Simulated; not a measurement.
System: YN, space group Fm-3m (No. 225).

Input file:
```
crystal:
  lattice:
    - [0.0, 2.4385, 2.4385]
    - [2.4385, 0.0, 2.4385]
    - [2.4385, 2.4385, 0.0]
  atoms:
    - { symbol: "Y", position: [0.0, 0.0, 0.0] }
    - { symbol: "N", position: [0.5, 0.5, 0.5] }
kpoints:
  mp_grid: { grid: [7, 7, 7] }
scf:
  occupations: { method: fermi_dirac, width: 0.05 }
hamiltonian:
  xc: pbe
  pseudopotentials: { kind: all_electron, lapw: { basis_error: 0.002 } }
output:
  forces: true
  stress: true
elastic:
  mode: relaxed_ion
  stencil: two_point
```

Run as:
```bash
dft run input.yaml --threads 1 --pin off --max-ram 3072MiB --backend cpu --events-out ev --progress --plain --runs-dir out
```

Computed with an electronic-structure code: all-electron LAPW DFT, no spin polarisation; elastic constants in Voigt order on the axes of the given cell. Level: PBE.

k mesh 7×7×7; occupations Fermi–Dirac; smearing width 0.05 eV; potentials all electron LAPW, scalar relativistic; wave cutoff 239.9 eV; density cutoff 959.5 eV; program settings basis error eV/atom 0.002.

Describe the result: the sound velocities against the direction of travel in the xy and xz planes, from the elastic constants and the density.

Along x the longitudinal wave runs at 7.61 km/s and the transverse ones at 4.61 and 4.61 km/s, the same along y and z; along x + y they run at 7.59, 4.64 and 4.61 km/s (density 5.89 g/cm³). Over all directions E runs from 303 to 306 GPa, a ratio of 1.01, so the solid is nearly isotropic. E is 306 GPa along x, y and z alike, and 303 GPa along the body diagonal x + y + z. The Hill averages are K = 172 GPa and G = 126 GPa; K/G = 1.36.

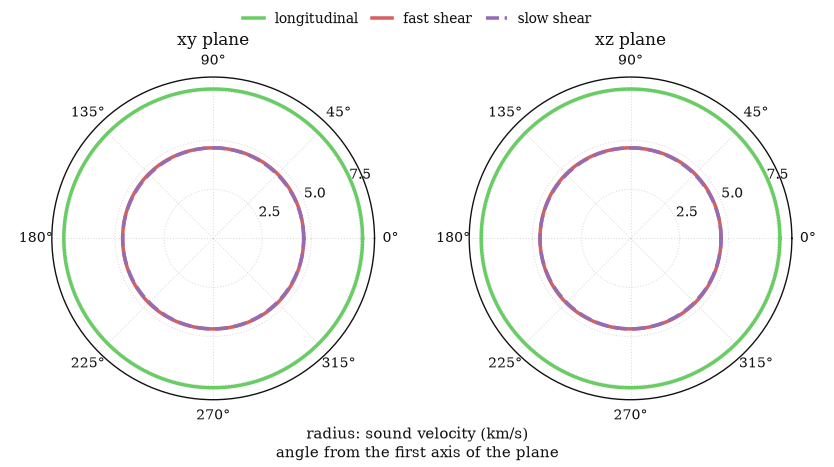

Note: cell stressed by over 3 GPa.

A run of the PBE elastic-constant calculation behind this (2 atoms in its input) needed 25 s of wall time on one thread of Arm Neoverse V2, with a peak memory of 0.31 GiB. The host was shared, so the time is rough. The program was a development build.
